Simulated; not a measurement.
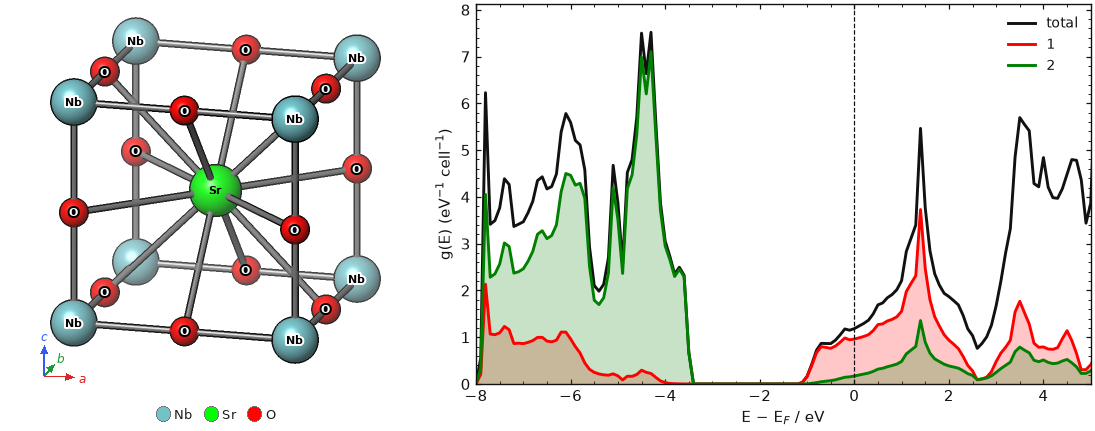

Density of states, beside the structure. Energies are counted from the Fermi level. The partial curves are projected on Löwdin-orthogonalised atomic shells; they sum to less than the total at higher energies, where shells that weren't projected contribute.

The material is cubic perovskite-type SrNbO₃, space group Pm-3m (No. 221), 5 atoms in the cell; cubic a = 4.070 Å.

Method: PBEsol, built-in PAW, no spin polarisation, no spin-orbit coupling, 7×7×7 k mesh in the self-consistent step, 420 eV cutoff, Fermi-Dirac smearing of 0.05 eV.

**Assign each number in the legend. The candidates: Nb, O.**

1 is Nb; 2 is O.

**What is the density of states at the Fermi level?**

It is a metal. The density of states at the Fermi level is about 1.2 per eV and cell (mean within 0.25 eV), or 0.24 per atom.

The density of states comes from the program's own step for it, whose mesh and broadening can differ from those of the self-consistent step. An odd number of electrons without spin polarisation forces a metal. The PAW data sets were made with another functional. The cell is at −7 GPa in this functional. The cell comes from a database of computed structures, and whether it is the stable form of this composition wasn't checked.

Cost: the run behind this (5 atoms in its input) needed 7.7 s on 2 threads of Intel Xeon at 2.5 GHz (Skylake/Cascade Lake), with a peak memory of 0.38 GiB. Command: `dft run input.yaml --threads 2 --pin off --max-ram 5632MiB --backend cpu --events-out ev --progress --plain --runs-dir out`. The host was shared, so the time is rough. The program was a development build.
